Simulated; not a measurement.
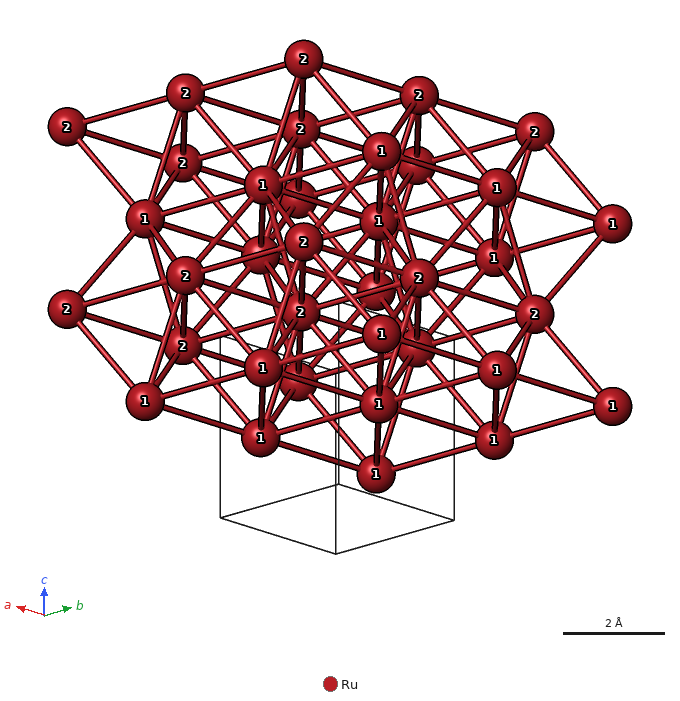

Figure 1. The starting structure (ball-and-stick view of the cell of the calculation, repeated 3 × 3 × 2, seen at an oblique angle; atoms are numbered from 1 in the order of the input). An atom can appear more than once, as a periodic image. Near neighbours in the periodic cell (some may lie outside the picture): Ru has 12 Ru at 2.64 to 2.70 Å.

Geometry relaxation of Ru

Ru (2 atoms in the cell), computed with DFT r2SCAN, scalar-relativistic, plane waves, PAW, no spin polarisation.

The structure was made by swapping elements on the sites of another compound; it need not be a known phase. It belongs to a series of runs on one base structure; here: Ti -> Ru on all its sites, cell and atoms relaxed. Figures and captions count atoms from 1; the log counts them from 0 in places.

Log:
```
Engine: dft, x86_64-unknown-linux-gnu
Pseudopotentials: kind: paw
Pseudopotential: Ru, paw, valence charge 16, recommended cutoff 500 eV (meta_gga), Ru.paw
Functional definition: r2SCAN
  parameter k0 = 0.174
  parameter k1 = 0.065
  parameter a1 = 4.9479
  exchange = r2scan_x(k0 = k0, k1 = k1, a1 = a1)
  correlation = r2scan_c
Crystal: 2 atoms, lattice volume = 26.941 Å³
Basis set: ecut = 500 eV, 687 PW (Γ), exchange–correlation on 80×80×128 points (64 copies of the dense FFT grid, shifted against one another)
Bands: 20, of which v1, the nominal top of the filled ones, is band 16 counted from 1 (15 counted from 0)
Symmetry: 24 space group operations
Space group: P63/mmc (ITA 194), of the structure as read, at distance tolerance 3.0e-5 Å
k-points: 222 of 3240
Non-local potential: Ru, projectors of the file, l = 0: 3, l = 1: 2, l = 2: 2, l = 3: 1
PAW form: soft (Blöchl's): semilocal exchange-correlation on the pseudo side does not see the compensation charge
PAW frozen core: Ru, regenerated for the run's functional (the file was generated under x = pbe(κ = 0.804, μ = 0.2195149727645171), c = pbe(β = 0.06672455060314922))
PAW one-centre angular grid: Ru, 590 points (default); XC on 160 Gauss nodes
Initial density: superposition of atomic densities (neutral atoms: chi_scale 0, normalization atom), corrected by the library's trained network
Initial wavefunctions: pseudopotential atomic-orbital guess
Functional: x = r2scan, c = r2scan; τ floored in thin density (d = 2e-4 eV/Å³)
SCF iter   1: F=—  HF=-11781.388774 eV  |F-HF|=—  |Δ(HF+E_count)|=         —  Δρ=1.10e-2  dr2=9.71e-3  dr2_τ=1.41e-2  ethr=1.77e-3  ⟨swp⟩=4.9  Hψ=17973  notcnv=0
preconditioner: auto → none  [metal: Δε(μ)=0.008 eV  Ē_g=6.165 eV  σ=0.100 eV  W_gap=0.04  n_scr=8 (ndim 8)  ℏωp=28.6 eV  f_vac=0.000  D(μ)=1.76/eV (n_scr^D=22)  sad-step TF]
SCF iter   2: F=—  HF=-11781.410556 eV  |F-HF|=—  |Δ(HF+E_count)|=   2.18e-2  Δρ=6.10e-3  dr2=2.49e-3  dr2_τ=1.98e-4  ethr=3.04e-5  ⟨swp⟩=2.0  Hψ=10155  notcnv=0  defer=27
SCF iter   3: F=—  HF=-11781.413660 eV  |F-HF|=—  |Δ(HF+E_count)|=   3.10e-3  Δρ=1.21e-3  dr2=2.32e-4  dr2_τ=4.30e-5  ethr=7.78e-6  ⟨swp⟩=2.0  Hψ=6176  notcnv=0  defer=28
SCF iter   4: F=—  HF=-11781.413775 eV  |F-HF|=—  |Δ(HF+E_count)|=   1.14e-4  Δρ=2.76e-4  dr2=1.00e-5  dr2_τ=1.94e-6  ethr=7.26e-7  ⟨swp⟩=2.1  Hψ=7348  notcnv=0  defer=28
SCF iter   5: F=—  HF=-11781.413808 eV  |F-HF|=—  |Δ(HF+E_count)|=   3.37e-5  Δρ=7.20e-5  dr2=4.04e-7  dr2_τ=1.26e-7  ethr=3.13e-8  ⟨swp⟩=2.0  Hψ=7908  notcnv=0  defer=28
SCF iter   6: F=-11781.413810 eV  HF=-11781.413810 eV  |F-HF|=2.25e-8  |Δ(HF+E_count)|=   1.43e-6  Δρ=1.11e-5  dr2=1.03e-8  dr2_τ=1.24e-9  ethr=3.13e-10  ⟨swp⟩=6.7  Hψ=21462  notcnv=0
SCF 1 converged in 6 iterations: F = -11781.413810 eV  dr2 = 1.03e-8
  greatest PAW one-centre occupation: 0.996 electrons in one spin orbital (limit 2), on the Ru atom at site 1 (counted from 0), in its partial waves of l = 1
relax step   1: F+E_penalty+E_count = -11781.41380982 eV  Δ(F+E_penalty+E_count) = +0.000e0 eV  max|allowed force component| = 6.708e-17 eV/Å  Δτ_max = 0.0000 Å  P = +0.460 GPa  Ω = 26.941 Å³  (6 SCF iters, dr2 threshold 1.00e-7 eV, accepted)
Crystal: 2 atoms, lattice volume = 27.025 Å³
Initial density: handed on by an earlier stage of this run
Initial wavefunctions: those handed on with the density
iter 1 solved again at ethr=1.62e-7 eV; its pass at ethr=3.10e-3 eV (dr2=5.17e-5 eV) is discarded
SCF iter   1: F=—  HF=-11781.412874 eV  |F-HF|=—  |Δ(HF+E_count)|=         —  Δρ=4.77e-4  dr2=5.53e-5  dr2_τ=8.56e-4  ethr=1.62e-7  ⟨swp⟩=3.3  Hψ=24954  notcnv=0
preconditioner: auto → none  [metal: Δε(μ)=0.022 eV  Ē_g=6.127 eV  σ=0.100 eV  W_gap=0.12  n_scr=8 (ndim 8)  ℏωp=28.6 eV  f_vac=0.000  D(μ)=1.77/eV (n_scr^D=22)]
SCF iter   2: F=—  HF=-11781.413794 eV  |F-HF|=—  |Δ(HF+E_count)|=   9.20e-4  Δρ=3.08e-4  dr2=1.68e-5  dr2_τ=3.58e-6  ethr=1.62e-7  ⟨swp⟩=2.0  Hψ=8018  notcnv=0
SCF iter   3: F=—  HF=-11781.413790 eV  |F-HF|=—  |Δ(HF+E_count)|=   3.72e-6  Δρ=1.34e-4  dr2=1.94e-6  dr2_τ=2.37e-7  ethr=5.25e-8  ⟨swp⟩=2.1  Hψ=6287  notcnv=0
SCF iter   4: F=—  HF=-11781.413791 eV  |F-HF|=—  |Δ(HF+E_count)|=   1.12e-6  Δρ=3.75e-5  dr2=3.35e-7  dr2_τ=3.26e-8  ethr=6.08e-9  ⟨swp⟩=2.0  Hψ=7540  notcnv=0
SCF iter   5: F=-11781.413791 eV  HF=-11781.413791 eV  |F-HF|=5.43e-8  |Δ(HF+E_count)|=   4.89e-8  Δρ=1.87e-5  dr2=9.60e-8  dr2_τ=3.72e-9  ethr=6.25e-10  ⟨swp⟩=4.1  Hψ=14295  notcnv=0
SCF 2 converged in 5 iterations: F = -11781.413791 eV  dr2 = 9.60e-8
relax step   2: F+E_penalty+E_count = -11781.41379138 eV  Δ(F+E_penalty+E_count) = +1.844e-5 eV  max|allowed force component| = 1.619e-17 eV/Å  Δτ_max = 0.0000 Å  P = -0.549 GPa  Ω = 27.025 Å³  energy of the carried Pulay correction = -5.339e-5 eV  (5 SCF iters, dr2 threshold 2.00e-7 eV, accepted)
Crystal: 2 atoms, lattice volume = 26.980 Å³
iter 1 solved again at ethr=3.42e-8 eV; its pass at ethr=3.10e-3 eV (dr2=1.09e-5 eV) is discarded
SCF iter   1: F=—  HF=-11781.413722 eV  |F-HF|=—  |Δ(HF+E_count)|=         —  Δρ=2.11e-4  dr2=1.09e-5  dr2_τ=1.94e-4  ethr=3.42e-8  ⟨swp⟩=3.3  Hψ=24664  notcnv=0
preconditioner: auto → none  [metal: Δε(μ)=0.025 eV  Ē_g=6.145 eV  σ=0.100 eV  W_gap=0.14  n_scr=8 (ndim 8)  ℏωp=28.6 eV  f_vac=0.000  D(μ)=1.76/eV (n_scr^D=22)]
SCF iter   2: F=—  HF=-11781.413938 eV  |F-HF|=—  |Δ(HF+E_count)|=   2.16e-4  Δρ=1.46e-4  dr2=3.93e-6  dr2_τ=7.85e-7  ethr=3.39e-8  ⟨swp⟩=2.0  Hψ=8016  notcnv=0
SCF iter   3: F=—  HF=-11781.413937 eV  |F-HF|=—  |Δ(HF+E_count)|=   9.33e-7  Δρ=6.30e-5  dr2=4.70e-7  dr2_τ=6.04e-8  ethr=1.23e-8  ⟨swp⟩=2.1  Hψ=6316  notcnv=0
SCF iter   4: F=-11781.413937 eV  HF=-11781.413938 eV  |F-HF|=6.70e-8  |Δ(HF+E_count)|=   2.40e-7  Δρ=2.11e-5  dr2=1.15e-7  dr2_τ=8.81e-9  ethr=6.25e-10  ⟨swp⟩=5.9  Hψ=20242  notcnv=0
SCF 3 converged in 4 iterations: F = -11781.413937 eV  dr2 = 1.15e-7
relax step   3: F+E_penalty+E_count = -11781.41393747 eV  Δ(F+E_penalty+E_count) = -1.461e-4 eV  max|allowed force component| = 9.252e-17 eV/Å  Δτ_max = 0.0000 Å  P = -0.011 GPa  Ω = 26.980 Å³  energy of the carried Pulay correction = -2.521e-5 eV  (4 SCF iters, dr2 threshold 2.00e-7 eV, accepted)
Initial wavefunctions: pseudopotential atomic-orbital guess (no wavefunctions were taken with the density)
iter 1 solved again at ethr=1.53e-8 eV; its pass at ethr=3.10e-3 eV (dr2=4.88e-6 eV) is discarded
SCF iter   1: F=—  HF=-11781.413965 eV  |F-HF|=—  |Δ(HF+E_count)|=         —  Δρ=2.42e-5  dr2=1.27e-7  dr2_τ=3.97e-8  ethr=1.53e-8  ⟨swp⟩=3.4  Hψ=31914  notcnv=0
preconditioner: auto → none  [metal: Δε(μ)=0.024 eV  Ē_g=6.143 eV  σ=0.100 eV  W_gap=0.14  n_scr=8 (ndim 8)  ℏωp=28.6 eV  f_vac=0.000  D(μ)=1.76/eV (n_scr^D=22)]
SCF iter   2: F=—  HF=-11781.413965 eV  |F-HF|=—  |Δ(HF+E_count)|=   3.20e-7  Δρ=6.86e-6  dr2=5.08e-9  dr2_τ=4.68e-9  ethr=3.97e-10  ⟨swp⟩=2.0  Hψ=8012  notcnv=0
SCF iter   3: F=—  HF=-11781.413965 eV  |F-HF|=—  |Δ(HF+E_count)|=   2.16e-9  Δρ=3.10e-6  dr2=9.15e-10  dr2_τ=3.77e-10  ethr=1.59e-11  ⟨swp⟩=2.1  Hψ=6581  notcnv=0
SCF iter   4: F=—  HF=-11781.413965 eV  |F-HF|=—  |Δ(HF+E_count)|=  7.13e-10  Δρ=1.33e-6  dr2=1.73e-10  dr2_τ=6.51e-11  ethr=2.86e-12  ⟨swp⟩=2.0  Hψ=7460  notcnv=0
SCF iter   5: F=-11781.413965 eV  HF=-11781.413965 eV  |F-HF|=9.09e-12  |Δ(HF+E_count)|=  1.27e-10  Δρ=2.44e-7  dr2=5.50e-12  dr2_τ=2.06e-12  ethr=1.00e-12  ⟨swp⟩=4.0  Hψ=16050  notcnv=0
SCF 4 converged in 5 iterations: F = -11781.413965 eV  dr2 = 5.50e-12
relax step   4: F+E_penalty+E_count = -11781.41396494 eV  Δ(F+E_penalty+E_count) = -2.747e-5 eV  max|allowed force component| = 9.021e-17 eV/Å  Δτ_max = 0.0000 Å  P = -0.011 GPa  Ω = 26.980 Å³  stress off target by 1.69e-2 GPa  SCF on the basis re-selected at this cell (its energy is not comparable with the rows above)  (5 SCF iters)
```

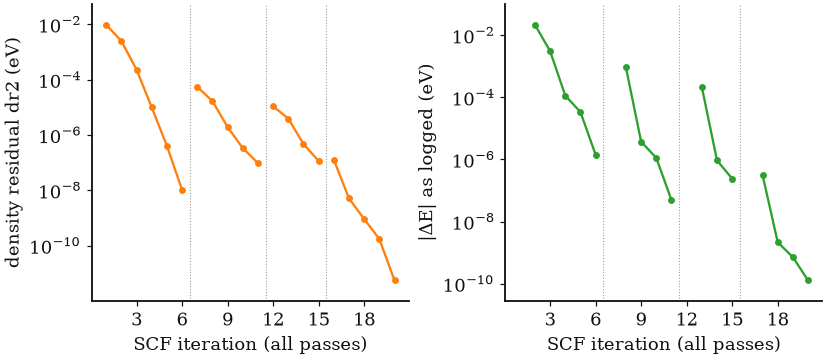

Figure 2. Convergence of the self-consistent field: density residual dr2 and size of the energy change against the SCF iteration. The dotted lines part the SCF passes of the relaxation: geometry steps, rejected trials and re-solves on a re-selected basis. The passes take 6, 5, 4 and 5 iterations.

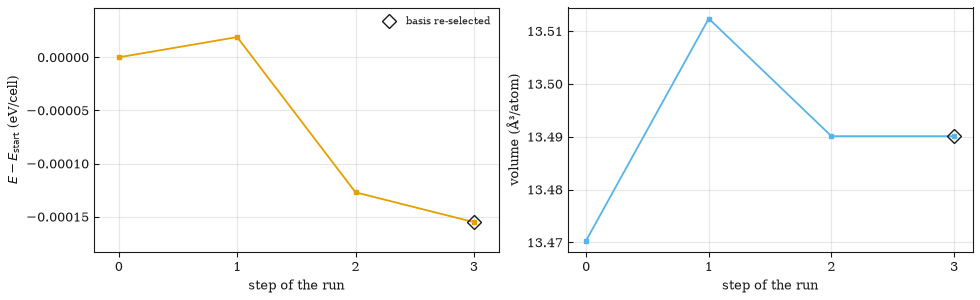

Figure 3. Progress of the relaxation, step by step (the first geometry is step 0 here and step 1 in the log). No atom moves by more than 0.005 Å relative to the cell. After 2 geometry steps the energy has fallen by 0.1 meV per cell of the calculation. All forces vanish by symmetry, so only the cell relaxes. Pressure: 0.46 GPa at the start and −0.01 GPa at the end. A last SCF at the same geometry on a re-selected plane-wave basis shifts the energy by next to nothing (0.0 meV per cell of the calculation).

```
basis re-selected at this cell: Δ(F+E_penalty+E_count) = -2.747e-5 eV, ΔP = +0.000 GPa vs the last step (what re-selecting the basis moved, of the pressure what is left beyond the Pulay correction that the steps carried, after the strain that the cell walked since its last selection, with what the two solves' SCF thresholds leave and, on support functions, any second-order correction that the steps lacked; it is no measure of the basis error at this ecutwfc). This SCF's stress stands 1.69e-2 GPa from its target on what of the cell is left free (relax.cell.stress_tol is 1.00e-1 GPa) and its largest allowed force component is 9.02e-17 eV/Å (relax.f_tol is 1.00e-2 eV/Å): within both
SCF converged after 5 iterations
Free energy (F): -11781.413965 eV
Harris-Foulkes:  -11781.413965 eV  (|F-HF|=9.09e-12)
Internal energy: -11781.405151 eV  (E = F + TS)
E sigma→0 (E₀):  -11781.409558 eV
Entropy (-TS):   -0.008814 eV (-4.407 meV/atom)
Fermi energy:    23.567524 eV
--- Per-component energies (eV) ---
  E_band       = -132.779250
  E_kinetic    = 1028.719181
  E_local      = -2500.242639  (includes V_loc(G=0)·N_el)
  E_nonlocal   = 685.635802
  E_hartree    = 803.178476
  E_xc         = -368.677268
  E_vxc        = -534.134798  (∫ρ·V_xc dr)
  E_paw        = -6957.739726  (= ΣΔE_a)
  E_vpaw       = -456.701461  (= ΣTr[D̂ρ^β])
  E_aug_tail   = 0.000200  (compensation charges beyond the density's cutoff)
  E_vtau       = 37.587496  (kinetic-family band-sum trace: ∫τ·v_τ [+ j·A + Jᵃ·Aᵃ] dr)
  E_ewald      = -4471.657265
  E_core_change = -0.621911  (= ΣΔE_core)
  E_smearing   = -0.008814  (= −TS)
  E_closure    = -0.000000  (closes the sum)
  Σ components = -11781.413965   (vs F -11781.413965, Δ=0.00e0)
--- Forces (eV/Å), atoms counted from 1 ---
  atom   1  Ru    -0.00000000    -0.00000000    -0.00000000
  atom   2  Ru    -0.00000000     0.00000000     0.00000000
  max |Σ_I F_I| component: 9.25e-18 eV/Å
--- Stress (GPa, compression-positive) ---
       -0.007697       0.000000      -0.000000
        0.000000      -0.007697      -0.000000
       -0.000000      -0.000000      -0.016863
  P = ⅓ Tr σ = -0.0108 GPa (-0.108 kbar)
--- Band table (eV; the first three rows and the last of 222) ---
  k-point 0: bands = ["-51.7732", "-51.5413", "-21.5239", "-20.5021", "-20.5021", "-20.3141", "-20.3141", "-20.2642", "15.2143", "17.0472", "20.8511", "20.8511", "21.0590", "21.5648", "21.5648", "22.0824", "22.0824", "24.8199", "24.8199", "24.9655"]
  k-point 1: bands = ["-51.7676", "-51.5471", "-21.4945", "-20.4975", "-20.4975", "-20.3187", "-20.3187", "-20.2966", "15.3332", "17.0880", "20.7748", "20.7748", "20.9989", "21.4937", "21.4937", "22.2522", "22.2522", "24.5695", "24.8277", "24.8277"]
  k-point 2: bands = ["-51.7514", "-51.5638", "-21.4088", "-20.4842", "-20.4842", "-20.3902", "-20.3322", "-20.3322", "15.6761", "17.1980", "20.6423", "20.6423", "20.8388", "21.3086", "21.3086", "22.6560", "22.6560", "23.6046", "24.8193", "24.8193"]
  k-point 221: bands = ["-51.5251", "-51.5251", "-21.2594", "-21.2594", "-20.9684", "-20.9684", "-20.4788", "-20.4788", "18.6250", "18.6250", "19.2504", "19.2504", "20.7059", "20.7059", "22.3227", "22.3227", "24.8660", "24.8660", "32.4521", "32.4521"]
--- Relaxed structure (3 steps of the walk, 3 accepted, 1 SCFs on fresh bases) ---
  F+E_penalty+E_count = -11781.41396494 eV   max|allowed force component| = 9.021e-17 eV/Å   (the final SCF, on the basis selected at the relaxed cell)
  cell:  # Å, volume = 26.9802 Å³
    - [2.702376904506566, 0.0, -4.624373805052e-34]
    - [-1.351188452253283, 2.3403270499030406, 1.3753263522973313e-20]
    - [-3.657304846305721e-34, 2.5119636901231397e-20, 4.266022828264972]
  atoms:
    - { symbol: Ru, position: [0.33333333333333326, 0.6666666666666665, 0.25] }
    - { symbol: Ru, position: [0.6666666666666665, 0.33333333333333326, 0.75] }
```

Trajectory as extended XYZ (Å, eV, eV/Å), 4 frames, from step=1 to step=4:
```
2
Lattice="2.6993 0.0000 0.0000 -1.3496 2.3376 0.0000 0.0000 0.0000 4.2696" Properties=species:S:1:pos:R:3:forces:R:3 step=1 energy=-11781.41381 pressure_GPa=0.46
Ru    0.0000    1.5584    1.0674    0.0000   0.0000   0.0000
Ru    1.3496    0.7792    3.2022    0.0000   0.0000   0.0000
2
Lattice="2.7050 0.0000 0.0000 -1.3525 2.3426 0.0000 0.0000 0.0000 4.2646" Properties=species:S:1:pos:R:3:forces:R:3 step=2 energy=-11781.41379 pressure_GPa=-0.55
Ru    0.0000    1.5618    1.0662    0.0000   0.0000   0.0000
Ru    1.3525    0.7809    3.1985    0.0000   0.0000   0.0000
2
Lattice="2.7024 0.0000 0.0000 -1.3512 2.3403 0.0000 0.0000 0.0000 4.2660" Properties=species:S:1:pos:R:3:forces:R:3 step=3 energy=-11781.41394 pressure_GPa=-0.01
Ru    0.0000    1.5602    1.0665    0.0000   0.0000   0.0000
Ru    1.3512    0.7801    3.1995    0.0000   0.0000   0.0000
2
Lattice="2.7024 0.0000 0.0000 -1.3512 2.3403 0.0000 0.0000 0.0000 4.2660" Properties=species:S:1:pos:R:3:forces:R:3 step=4 energy=-11781.41396 pressure_GPa=-0.01
Ru    0.0000    1.5602    1.0665    0.0000   0.0000   0.0000
Ru    1.3512    0.7801    3.1995    0.0000   0.0000   0.0000
```

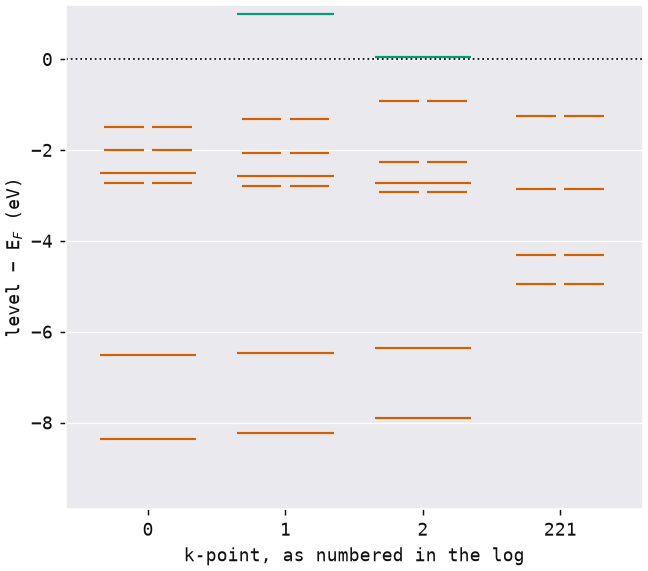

Figure 4. Kohn–Sham levels near the Fermi level (dotted) at the few k-points that the log prints; levels within 0.02 eV of each other stand side by side. The system is metallic on the full mesh.

This output came from the following input.

Input file:
```yaml
crystal:
  lattice:
    - [2.6992717574, 0.0, 0.0]
    - [-1.3496358787, 2.3376379137, 0.0]
    - [0.0, 0.0, 4.2695768535]
  atoms:
    - { symbol: Ru, position: [0.3333333333, 0.6666666667, 0.25] }
    - { symbol: Ru, position: [0.6666666667, 0.3333333333, 0.75] }
basis:
  ecutwfc: 500
kpoints:
  mp_grid: { grid: [18, 18, 10] }
hamiltonian:
  xc: r2scan
scf:
  occupations: { method: gaussian, width: 0.1 }
output:
  forces: true
  stress: true
  eigenvalues: true
relax:
  adjacent_minimum: "off"
  f_tol: 0.01
  max_steps: 60
  cell: { stress_tol: 0.1 }
```

Launch command:
```bash
dft run input.yaml --threads 1 --pin off --max-ram 2560MiB --backend cpu --events-out ev --progress --plain --runs-dir out
```

Key numbers:

| quantity | value |
| --- | --- |
| outcome | converged |
| space group (tolerance 0.01 Å) | P6₃/mmc (194) |
| electrons treated | 32 |
| free energy | −11781.4140 eV |
| Fermi energy | 23.568 eV |
| gap on the k-point mesh | none (metallic) |
| pressure | −0.01 GPa |
| final volume | 26.98 Å³ |
| largest force (length of the vector) at the end | under 0.001 eV/Å |
| final cell | a = 2.702 Å, b = 2.702 Å, c = 4.266 Å, α = 90.00°, β = 90.00°, γ = 120.00° |
| hardware | 1 thread of Oxide Virtual Turin-like (Zen 5), 32 GiB of memory available, shared host |
| wall time | 21 s |
| peak memory | 0.51 GiB |
